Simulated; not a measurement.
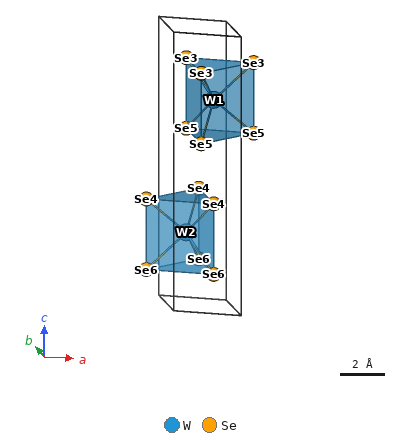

Figure 1. The input geometry of run A (polyhedral view of the cell of the calculation, seen slightly off an axis; polyhedra are completed across the faces of the cell; atoms are numbered from 1 in the order of the input).

**What a change does: single-point calculation on WSe₂**

System: WSe₂ (6 atoms in the cell).
Method of run A: DFT PBEsol, scalar-relativistic, plane waves, PAW, no spin polarisation.

The structure derives from a Materials Project entry. Text and figures count atoms from 1; the logs count them from 0 in places.

**Input file, run A**
```yaml
crystal:
  lattice:
    - [3.2710958588, 0.0, 0.0]
    - [-1.6355479294, 2.832852112, 0.0]
    - [0.0, 0.0, 13.2236718703]
  atoms:
    - { symbol: W, position: [0.6666666667, 0.3333333333, 0.75] }
    - { symbol: W, position: [0.3333333333, 0.6666666667, 0.25] }
    - { symbol: Se, position: [0.3333333333, 0.6666666667, 0.8766071857] }
    - { symbol: Se, position: [0.6666666667, 0.3333333333, 0.3766071857] }
    - { symbol: Se, position: [0.3333333333, 0.6666666667, 0.6233928143] }
    - { symbol: Se, position: [0.6666666667, 0.3333333333, 0.1233928143] }
basis:
  ecutwfc: 420
kpoints:
  mp_grid: { grid: [12, 12, 2] }
hamiltonian:
  xc: pbesol
scf:
  occupations: { method: gaussian, width: 0.02 }
output:
  forces: true
  stress: true
  eigenvalues: true
```

Launched with:
```bash
dft run input.yaml --threads 1 --pin off --max-ram 2560MiB --backend cpu --events-out ev --progress --plain --runs-dir out
```

Hardware: 1 thread of Intel Xeon @ 2.50GHz (Skylake/Cascade Lake), 189 GiB of memory available, shared host.

**Output, shortened to warnings, some set-up lines, iterations and results (run A)**
```
Basis set: ecut = 420 eV, 2457 PW (Γ), exchange–correlation on 48×48×180 points (8 copies of the dense FFT grid, shifted against one another)
Symmetry: 24 space group operations
k-points: 38 of 288
Initial density: superposition of atomic densities (neutral atoms: chi_scale 0, normalization atom), corrected by the library's trained network
[...]
SCF iter   1: F=—  HF=-42213.529160 eV  |F-HF|=—  |Δ(HF+E_count)|=         —  Δρ=4.96e-3  dr2=2.19e-2  ethr=1.77e-3  ⟨swp⟩=6.4  Hψ=7684  notcnv=0
SCF iter   2: F=—  HF=-42213.531626 eV  |F-HF|=—  |Δ(HF+E_count)|=   2.47e-3  Δρ=2.71e-3  dr2=3.17e-3  ethr=2.39e-5  ⟨swp⟩=2.7  Hψ=4044  notcnv=0  defer=100
SCF iter   3: F=—  HF=-42213.533292 eV  |F-HF|=—  |Δ(HF+E_count)|=   1.67e-3  Δρ=1.41e-3  dr2=9.00e-4  ethr=3.45e-6  ⟨swp⟩=2.0  Hψ=2211  notcnv=0  defer=62
SCF iter   4: F=—  HF=-42213.534045 eV  |F-HF|=—  |Δ(HF+E_count)|=   7.53e-4  Δρ=1.07e-4  dr2=2.76e-5  ethr=9.78e-7  ⟨swp⟩=2.0  Hψ=2753  notcnv=0  defer=62
SCF iter   5: F=—  HF=-42213.534043 eV  |F-HF|=—  |Δ(HF+E_count)|=   2.26e-6  Δρ=3.98e-5  dr2=3.16e-6  ethr=3.01e-8  ⟨swp⟩=2.3  Hψ=3029  notcnv=0  defer=62
SCF iter   6: F=—  HF=-42213.534046 eV  |F-HF|=—  |Δ(HF+E_count)|=   2.54e-6  Δρ=1.45e-5  dr2=3.57e-7  ethr=3.44e-9  ⟨swp⟩=2.0  Hψ=3700  notcnv=0  defer=62
SCF iter   7: F=-42213.534046 eV  HF=-42213.534046 eV  |F-HF|=7.97e-9  |Δ(HF+E_count)|=   3.95e-7  Δρ=3.93e-6  dr2=2.65e-8  ethr=1.09e-10  ⟨swp⟩=9.4  Hψ=8640  notcnv=0
SCF 1 converged in 7 iterations: F = -42213.534046 eV  dr2 = 2.65e-8
SCF converged after 7 iterations
Free energy (F): -42213.534046 eV
Harris-Foulkes:  -42213.534046 eV  (|F-HF|=7.97e-9)
Internal energy: -42213.534046 eV  (E = F + TS)
E sigma→0 (E₀):  -42213.534046 eV
Fermi energy:    13.094943 eV
--- Per-component energies (eV) ---
  E_band       = -1710.491228
  E_kinetic    = 1380.134604
  E_local      = -11756.740546  (includes V_loc(G=0)·N_el)
  E_nonlocal   = -2362.008274
  E_hartree    = 5643.176325
  E_xc         = -946.284044
  E_vxc        = -872.988487  (∫ρ·V_xc dr)
  E_paw        = -24344.670240  (= ΣΔE_a)
  E_vpaw       = 614.763541  (= ΣTr[D̂ρ^β])
  E_aug_tail   = -0.002571  (compensation charges beyond the density's cutoff)
  E_ewald      = -9831.616685
  E_core_change = 4.477386  (= ΣΔE_core)
  E_smearing   = -0.000000  (= −TS)
  E_closure    = 0.000000  (closes the sum)
  Σ components = -42213.534046   (vs F -42213.534046, Δ=0.00e0)
--- Forces (eV/Å), atoms counted from 1 ---
  atom   1  W      0.00000000    -0.00000000    -0.00000000
  atom   2  W     -0.00000000     0.00000000     0.00000000
  atom   3  Se    -0.00000000     0.00000000    -0.00043016
  atom   4  Se    -0.00000000    -0.00000000    -0.00043016
  atom   5  Se    -0.00000000     0.00000000     0.00043016
  atom   6  Se     0.00000000    -0.00000000     0.00043016
  max |Σ_I F_I| component: 5.78e-18 eV/Å
--- Stress (GPa, compression-positive) ---
        0.000408       0.000000      -0.000000
        0.000000       0.000408      -0.000000
       -0.000000      -0.000000       0.003991
  P = ⅓ Tr σ = 0.0016 GPa (0.016 kbar)
```

For run B the input was changed thus:
```diff
+  max_iter: 100
+magnetization:
+  spin_polarized: true
+  initial_magnetization: 15
```

Predict how the results change.

The energy is the same within 0.01 meV per atom. With spin allowed, the absolute moment of the cell comes to 0.00 μB. The SCF takes 12 iterations against 7. On the same kind of shared host run B took about 3.2 times as long. The two runs start from different initial densities, which also moves the count.

**Output, shortened to warnings, some set-up lines, iterations and results (run B)**
```
Warning: where an SCF of this run starts from atoms to list the orders of its open shells, Se (sites 2, 3, 4, 5, from 0) starts with 2.00 μB on its 4p shell, in the place of the 2.50 μB that the deck gives it: its open shells can hold no more by Hund's first rule. To start from spheres of the given moment, type scf.initial_density.shell_occupations: []
WARN: the starting moments were not kept: the SCF closed with an absolute magnetisation of 2.3e-7 μB, where they sum to 15 μB in size (6 sites). That is at most 0.1 of that sum. Measured as dr2_m measures the in/out step, that magnetisation stands 2.5e-15 eV from none, at or under the dr2_threshold of 1.0e-7 eV: it is no larger than a step whose dr2_m would equal this threshold. The system may …
Basis set: ecut = 420 eV, 2457 PW (Γ), exchange–correlation on 48×48×180 points (8 copies of the dense FFT grid, shifted against one another)
Symmetry: 24 space group operations
k-points: 38 of 288
Initial density: superposition of atomic densities (chi_scale 0.1, normalization cell)
[...]
SCF iter   1: F=—  HF=-42182.412128 eV  |F-HF|=—  |Δ(HF+E_count)|=         —  Δρ=3.99e-2 (↑3.99e-2 ↓2.02e-2)  dr2=3.67e0  dr2_m=9.05e-1  M=15.000 μB ∫|m|=15.207 μB  β_m=0.30  …
SCF iter   2: F=—  HF=-42213.150433 eV  |F-HF|=—  |Δ(HF+E_count)|=         —  Δρ=7.93e-2 (↑7.93e-2 ↓7.46e-2)  dr2=1.63e0  dr2_m=6.36e0  M=0.000 μB ∫|m|=0.375 μB  β_m=0.30  …
SCF iter   3: F=—  HF=-42213.101024 eV  |F-HF|=—  |Δ(HF+E_count)|=   4.94e-2  Δρ=5.57e-2 (↑5.57e-2 ↓5.22e-2)  dr2=7.77e-1  dr2_m=3.10e0  M=0.000 μB ∫|m|=0.264 μB  β_m=0.64  …
SCF iter   4: F=—  HF=-42213.528290 eV  |F-HF|=—  |Δ(HF+E_count)|=   4.27e-1  Δρ=3.20e-3 (↑3.20e-3 ↓2.29e-3)  dr2=3.28e-2  dr2_m=2.13e-3  M=0.000 μB ∫|m|=0.033 μB  β_m=0.77  …
SCF iter   5: F=—  HF=-42213.533359 eV  |F-HF|=—  |Δ(HF+E_count)|=   5.07e-3  Δρ=6.80e-4 (↑6.80e-4 ↓6.38e-4)  dr2=2.71e-3  dr2_m=5.91e-5  M=0.000 μB ∫|m|=0.009 μB  β_m=0.81  …
SCF iter   6: F=—  HF=-42213.534007 eV  |F-HF|=—  |Δ(HF+E_count)|=   6.48e-4  Δρ=2.95e-4 (↑2.95e-4 ↓2.50e-4)  dr2=5.37e-4  dr2_m=6.32e-6  M=0.000 μB ∫|m|=0.003 μB  β_m=0.76  …
SCF iter   7: F=—  HF=-42213.533973 eV  |F-HF|=—  |Δ(HF+E_count)|=   3.42e-5  Δρ=1.08e-4 (↑1.07e-4 ↓1.08e-4)  dr2=9.48e-5  dr2_m=3.79e-7  M=0.000 μB ∫|m|=0.000 μB  β_m=0.88  …
SCF iter   8: F=—  HF=-42213.534036 eV  |F-HF|=—  |Δ(HF+E_count)|=   6.35e-5  Δρ=3.51e-5 (↑3.21e-5 ↓3.51e-5)  dr2=9.06e-6  dr2_m=1.63e-8  M=0.000 μB ∫|m|=0.000 μB  β_m=0.94  …
SCF iter   9: F=—  HF=-42213.534045 eV  |F-HF|=—  |Δ(HF+E_count)|=   9.09e-6  Δρ=9.25e-6 (↑8.16e-6 ↓9.25e-6)  dr2=4.95e-7  dr2_m=3.00e-9  M=0.000 μB ∫|m|=0.000 μB  β_m=0.97  …
SCF iter  10: F=—  HF=-42213.534046 eV  |F-HF|=—  |Δ(HF+E_count)|=   7.09e-7  Δρ=3.00e-6 (↑3.00e-6 ↓2.59e-6)  dr2=7.52e-8  dr2_m=1.43e-10  M=0.000 μB ∫|m|=0.000 μB  β_m=0.99  …
SCF iter  11: F=—  HF=-42213.534046 eV  |F-HF|=—  |Δ(HF+E_count)|=   5.23e-8  Δρ=3.82e-7 (↑3.79e-7 ↓3.82e-7)  dr2=8.12e-10  dr2_m=1.92e-12  M=0.000 μB ∫|m|=0.000 μB  β_m=0.99 …
SCF iter  12: F=-42213.534046 eV  HF=-42213.534046 eV  |F-HF|=5.82e-11  |Δ(HF+E_count)|=   1.56e-9  Δρ=8.69e-8 (↑8.45e-8 ↓8.69e-8)  dr2=4.93e-11  dr2_m=4.43e-14  M=0.000 μB …
SCF 1 converged in 12 iterations: F = -42213.534046 eV  dr2 = 4.93e-11
WARN: the starting moments were not kept: the SCF closed with an absolute magnetisation of 2.3e-7 μB, where they sum to 15 μB in size (6 sites). That is at most 0.1 of that sum. Measured as dr2_m measures the in/out step, that magnetisation stands 2.5e-15 eV from none, at or under the dr2_threshold …
SCF converged after 12 iterations
Magnetization: 0.0000 μB (46.0000 up, 46.0000 down)
Absolute magnetization: 0.0000 μB (∫|ρ↑−ρ↓|, with the PAW one-centre terms)
Spin contamination: 0.0000 ħ² per cell (⟨S²⟩ above its minimum at these occupations)
Per-site moments (μB) at R_I (Å): [(3.2300552121828334e-8, 1.041076354713327), (3.230055209097414e-8, 1.0410763547133275), (-2.5567250734380768e-8, 1.0410763547133277), (-2.5567250892796937e-8, 1.0410763547133275), (-2.556725062534942e-8, 1.041076354713327), (-2.5567250837853168e-8, …
Free energy (F): -42213.534046 eV
Harris-Foulkes:  -42213.534046 eV  (|F-HF|=5.82e-11)
Internal energy: -42213.534046 eV  (E = F + TS)
E sigma→0 (E₀):  -42213.534046 eV
Fermi energy:    13.094943 eV
--- Per-component energies (eV) ---
  E_band       = -1710.483230
  E_kinetic    = 1380.133539
  E_local      = -11756.737606  (includes V_loc(G=0)·N_el)
  E_nonlocal   = -2362.003135
  E_hartree    = 5643.174366
[...]
```

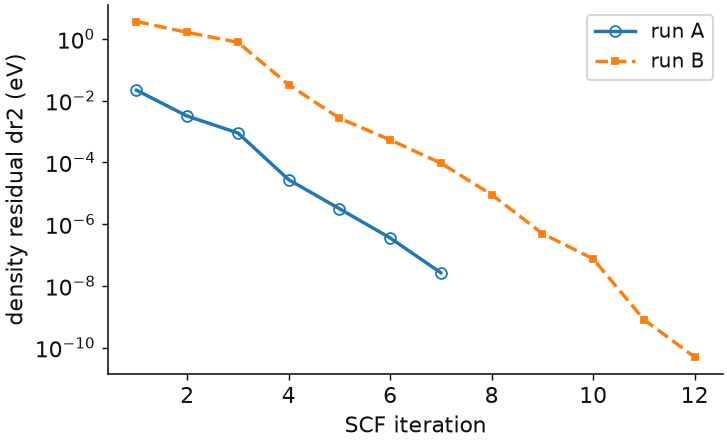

Figure 2. Convergence of the two runs: density residual dr2 against the SCF iteration. Run A takes 7 iterations in all, and run B takes 12.

**The two runs side by side**

| quantity | run A | run B |
| --- | --- | --- |
| outcome | converged | converged |
| free energy per atom (eV) | −7035.5890 | −7035.5890 |
| gap on the mesh (eV) | 1.04 | 1.04 |
| pressure (GPa) | 0.00 | 0.00 |
| largest force (eV/Å) | 0.000 | 0.000 |
| SCF iterations | 7 | 12 |
| irreducible k-points | 38 | 38 |
| plane waves at Γ | 2457 | 2457 |
| net moment of the cell (μB) | – | 0.00 |
| absolute moment of the cell (μB) | – | 0.00 |
| wall time (shared host) | 22 s | 69 s |

For run A: Spin–orbit coupling is left out, which matters for W. For run B: This input holds a deliberate fault: a spin that needn't suit the system (`magnetization`). It hardly changed the energy here: the run converged to that of the sound run within 1 meV per atom. Warnings: starting moments were lost or changed.
